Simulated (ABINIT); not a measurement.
Run report: Ta, single-point calculation

System: Ta (1 atom in the cell).
Method: Kohn-Sham DFT of a periodic cell, LDA, HGH LDA, no spin polarisation (ABINIT 10.8.3).

The structure derives from an entry of the Crystallography Open Database.

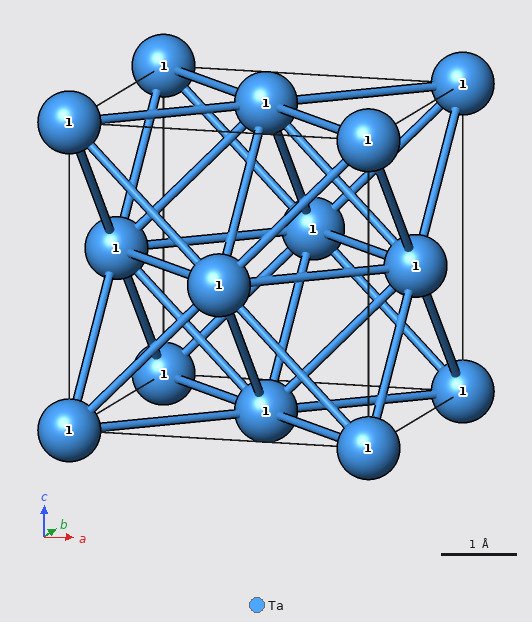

The input geometry (ball-and-stick view of the cell 4 times as large as that of the calculation, set on its symmetry axes, seen slightly off an axis; atoms are numbered from 1 in the order of the input). An atom can appear more than once, as a periodic image. Near neighbours in the periodic cell (some may lie outside the picture): Ta has 12 Ta at 2.98 Å.

Results in brief:

```csv
quantity,value
outcome,converged
space group (tolerance 0.01 Å),Fm-3m (225)
electrons treated,5
free energy,−138.5407 eV
Fermi energy,2.610 eV
gap on the k-point mesh,none (metallic)
pressure,−9.92 GPa
largest force (length of the vector),under 0.001 eV/Å
hardware,"1 thread of Arm Neoverse V2, 24 GiB of memory available, shared host"
wall time,0.99 s
peak memory,0.06 GiB
```

Remarks:

Spin–orbit coupling is left out, which matters for Ta. The cell is under a tension of 9.9 GPa at this level, so it is not at its volume of zero pressure.

The input:
```
# Pseudopotentials
pp_dirpath "./"
pseudos "Ta.hgh"

# Structure
acell 2.9839906166 2.9839906166 2.9839906166 Angstrom
rprim
     0.0000000000     0.7071067812     0.7071067812
     0.7071067812     0.0000000000     0.7071067812
     0.7071067812     0.7071067812     0.0000000000
ntypat 1
znucl 73
natom 1
typat 1
xred
     0.0000000000     0.0000000000     0.0000000000

# Plane-wave basis
ecut 14.0

# k points
kptopt 1
ngkpt 8 8 8
nshiftk 1
shiftk 0.0 0.0 0.0

# Exchange and correlation
ixc 7

# Bands and occupations
nband 7
occopt 3
tsmear 0.05 eV

# SCF cycle
nstep 100
tolvrs 1.0e-10

# Output
iomode 3
prtwf 0
prtden 0
prteig 0
prtebands 0
enunit 2
```

Launch command:
```bash
abinit run.abi > log 2>&1
```

The program's output:
```
.Version 10.8.3 of ABINIT
 Symmetries : space group Fm -3 m (#225); Bravais cF (face-center cubic)
================================================================================
 Values of the parameters that define the memory need of the present run
     intxc =       0    ionmov =       0      iscf =       7    lmnmax =       6
     lnmax =       6     mgfft =      20  mpssoang =       3    mqgrid =    3001
     natom =       1  nloc_mem =       1    nspden =       1   nspinor =       1
    nsppol =       1      nsym =      48    n1xccc =       0    ntypat =       1
    occopt =       3   xclevel =       1
       mpw =         323          nfft =        8000          nkpt =          29
================================================================================
================================================================================

--------------------------------------------------------------------------------
------------- Echo of variables that govern the present computation ------------
--------------------------------------------------------------------------------
 -outvars: echo values of preprocessed input variables --------
            acell      5.6389250277E+00  5.6389250277E+00  5.6389250277E+00 Bohr
              amu      1.80947900E+02
             ecut      1.40000000E+01 Hartree
           enunit           2
              ixc           7
         kptrlatt        8    0    0      0    8    0      0    0    8
          kptrlen      4.51114002E+01
            natom           1
            nband           7
            ngfft          20      20      20
             nkpt          29
            nstep         100
             nsym          48
           ntypat           1
           occopt           3
           prtden           0
        prtebands           0
           prteig           0
            prtwf           0
            rprim      0.0000000000E+00  7.0710678120E-01  7.0710678120E-01
                       7.0710678120E-01  0.0000000000E+00  7.0710678120E-01
                       7.0710678120E-01  7.0710678120E-01  0.0000000000E+00
          spgroup         225
           tolvrs      1.00000000E-10
           tsmear      1.83746611E-03 Hartree
            typat      1
            znucl       73.00000

================================================================================

 chkinp: Checking input parameters for consistency.

================================================================================
== DATASET  1 ==================================================================

--- !DatasetInfo
iteration_state: {dtset: 1, }
dimensions: {natom: 1, nkpt: 29, mband: 7, nsppol: 1, nspinor: 1, nspden: 1, mpw: 323, }
cutoff_energies: {ecut:  14.0, pawecutdg:  -1.0, }
electrons: {nelect:   5.00000000E+00, charge:   0.00000000E+00, occopt:   3.00000000E+00, tsmear:   1.83746611E-03, }
meta: {optdriver: 0, ionmov: 0, optcell: 0, iscf: 7, paral_kgb: 0, }
...

 Exchange-correlation functional for the present dataset will be:
  LDA: Perdew-Wang 92 LSD fit to Ceperley-Alder data - ixc=7
  J.P.Perdew and Y.Wang, PRB 45, 13244 (1992)

 Real(R)+Recip(G) space primitive vectors, cartesian coordinates (Bohr,Bohr^-1):
 R(1)=  0.0000000  3.9873221  3.9873221  G(1)= -0.1253974  0.1253974  0.1253974
 R(2)=  3.9873221  0.0000000  3.9873221  G(2)=  0.1253974 -0.1253974  0.1253974
 R(3)=  3.9873221  3.9873221  0.0000000  G(3)=  0.1253974  0.1253974 -0.1253974
 Unit cell volume ucvol=  1.2678678E+02 bohr^3
 Angles (23,13,12)=  6.00000000E+01  6.00000000E+01  6.00000000E+01 degrees

 getcut: wavevector=  0.0000  0.0000  0.0000  ngfft=  20  20  20
         ecut(hartree)=     14.000   => boxcut(ratio)=   2.10574

--- Pseudopotential description ------------------------------------------------
- pspini: atom type   1  psp file is ./Ta.hgh
    3    1    2    0      2001   0.00000      pspcod,pspxc,lmax,lloc,mmax,r2well

 pspatm : COMMENT -
  the projectors are not normalized,
  so that the KB energies are not consistent with
  definition in PRB44, 8503 (1991).
  However, this does not influence the results obtained hereafter.

   2.04450039E+02                                ecore*ucvol(ha*bohr**3)
--------------------------------------------------------------------------------

================================================================================

--- !BeginCycle
iteration_state: {dtset: 1, }
solver: {iscf: 7, nstep: 100, nline: 4, wfoptalg: 0, }
tolerances: {tolvrs: 1.00E-10, }
...

     iter   Etot(hartree)      deltaE(h)  residm     vres2
 ETOT  1  -5.0836486971262    -5.084E+00 7.371E-02 4.061E+00
 ETOT  2  -5.0912709774328    -7.622E-03 1.446E-02 1.985E-02
 ETOT  3  -5.0912754135238    -4.436E-06 1.155E-03 4.209E-04
 ETOT  4  -5.0912755653122    -1.518E-07 6.067E-04 1.266E-06
 ETOT  5  -5.0912755658158    -5.036E-10 3.258E-04 2.124E-08
 ETOT  6  -5.0912755658236    -7.764E-12 1.383E-04 2.141E-11

 At SCF step    6       vres2   =  2.14E-11 < tolvrs=  1.00E-10 =>converged.

 Cartesian components of stress tensor (hartree/bohr^3)
  sigma(1 1)=  3.37080867E-04  sigma(3 2)=  0.00000000E+00
  sigma(2 2)=  3.37080867E-04  sigma(3 1)=  0.00000000E+00
  sigma(3 3)=  3.37080867E-04  sigma(2 1)=  0.00000000E+00

--- !ResultsGS
iteration_state: {dtset: 1, }
comment   : Summary of ground state results
lattice_vectors:
- [  0.0000000,   3.9873221,   3.9873221, ]
- [  3.9873221,   0.0000000,   3.9873221, ]
- [  3.9873221,   3.9873221,   0.0000000, ]
lattice_lengths: [   5.63893,    5.63893,    5.63893, ]
lattice_angles: [ 60.000,  60.000,  60.000, ] # degrees, (23, 13, 12)
lattice_volume:   1.2678678E+02
convergence: {deltae: -7.764E-12, res2:  2.141E-11, residm:  1.383E-04, diffor: null, }
etotal    :  -5.09127557E+00
entropy   :   0.00000000E+00
fermie    :   9.59125623E-02
cartesian_stress_tensor: # hartree/bohr^3
- [  3.37080867E-04,   0.00000000E+00,   0.00000000E+00, ]
- [  0.00000000E+00,   3.37080867E-04,   0.00000000E+00, ]
- [  0.00000000E+00,   0.00000000E+00,   3.37080867E-04, ]
pressure_GPa:  -9.9173E+00
xred      :
- [  0.0000E+00,   0.0000E+00,   0.0000E+00, Ta]
cartesian_forces: # hartree/bohr
- [ -0.00000000E+00,  -0.00000000E+00,  -0.00000000E+00, ]
force_length_stats: {min:   0.00000000E+00, max:   0.00000000E+00, mean:   0.00000000E+00, }
...

 Integrated electronic density in atomic spheres:
 ------------------------------------------------
 Atom  Sphere_radius  Integrated_density
    1        2.00000          1.68352262
================================================================================

 ----iterations are completed or convergence reached----

 Mean square residual over all n,k,spin=   70.085E-08; max=  13.833E-05
 reduced coordinates (array xred) for    1 atoms
       0.000000000000      0.000000000000      0.000000000000
 rms dE/dt=  0.0000E+00; max dE/dt=  0.0000E+00; dE/dt below (all hartree)
    1       0.000000000000      0.000000000000      0.000000000000

 cartesian coordinates (angstrom) at end:
    1      0.00000000000000     0.00000000000000     0.00000000000000

 cartesian forces (hartree/bohr) at end:
    1     -0.00000000000000    -0.00000000000000    -0.00000000000000
 frms,max,avg= 0.0000000E+00 0.0000000E+00   0.000E+00  0.000E+00  0.000E+00 h/b

 cartesian forces (eV/Angstrom) at end:
    1     -0.00000000000000    -0.00000000000000    -0.00000000000000
 frms,max,avg= 0.0000000E+00 0.0000000E+00   0.000E+00  0.000E+00  0.000E+00 e/A
 length scales=  5.638925027653  5.638925027653  5.638925027653 bohr
              =  2.983990616600  2.983990616600  2.983990616600 angstroms
 Fermi (or HOMO) energy (hartree) =   0.09591   Average Vxc (hartree)=  -0.38615
 Eigenvalues (hartree) for nkpt=  29  k points:
 kpt#   1, nband=  7, wtk=  0.00195, kpt=  0.0000  0.0000  0.0000 (reduced coord)
  -0.20346    0.10925    0.10925    0.10925    0.22419    0.22419    0.61131
      occupation numbers for kpt#   1
   2.00000    0.00141    0.00141    0.00141    0.00000    0.00000    0.00000
 prteigrs : prtvol=0 or 1, do not print more k-points.

 Fermi (or HOMO) energy (eV) =   2.60991   Average Vxc (eV)= -10.50760
 Eigenvalues (   eV  ) for nkpt=  29  k points:
 kpt#   1, nband=  7, wtk=  0.00195, kpt=  0.0000  0.0000  0.0000 (reduced coord)
  -5.53648    2.97273    2.97273    2.97273    6.10053    6.10053   16.63451
 prteigrs : prtvol=0 or 1, do not print more k-points.

--- !EnergyTerms
iteration_state     : {dtset: 1, }
comment             : Components of total free energy in Hartree
kinetic             :  4.17405465380490E+00
hartree             :  2.33321491736843E-02
xc                  : -1.50780177227355E+00
Ewald energy        : -7.18662477212160E+00
psp_core            :  1.61255016844376E+00
local_psp           : -2.06292867375413E-01
non_local_psp       : -1.99999167840502E+00
internal            : -5.09077411875324E+00
'-kT*entropy'       : -5.01447070311454E-04
total_energy        : -5.09127556582355E+00
total_energy_eV     : -1.38540665906350E+02
band_energy         :  4.77437337770500E-02
...

 Cartesian components of stress tensor (hartree/bohr^3)
  sigma(1 1)=  3.37080867E-04  sigma(3 2)=  0.00000000E+00
  sigma(2 2)=  3.37080867E-04  sigma(3 1)=  0.00000000E+00
  sigma(3 3)=  3.37080867E-04  sigma(2 1)=  0.00000000E+00

-Cartesian components of stress tensor (GPa)         [Pressure= -9.9173E+00 GPa]
- sigma(1 1)=  9.91726151E+00  sigma(3 2)=  0.00000000E+00
- sigma(2 2)=  9.91726151E+00  sigma(3 1)=  0.00000000E+00
- sigma(3 3)=  9.91726151E+00  sigma(2 1)=  0.00000000E+00

== END DATASET(S) ==============================================================
================================================================================

 -outvars: echo values of variables after computation  --------
            acell      5.6389250277E+00  5.6389250277E+00  5.6389250277E+00 Bohr
           etotal     -5.0912755658E+00
            fcart     -0.0000000000E+00 -0.0000000000E+00 -0.0000000000E+00
            rprim      0.0000000000E+00  7.0710678120E-01  7.0710678120E-01
                       7.0710678120E-01  0.0000000000E+00  7.0710678120E-01
                       7.0710678120E-01  7.0710678120E-01  0.0000000000E+00
           strten      3.3708086722E-04  3.3708086722E-04  3.3708086722E-04
                       0.0000000000E+00  0.0000000000E+00  0.0000000000E+00
 Calculation completed.
```
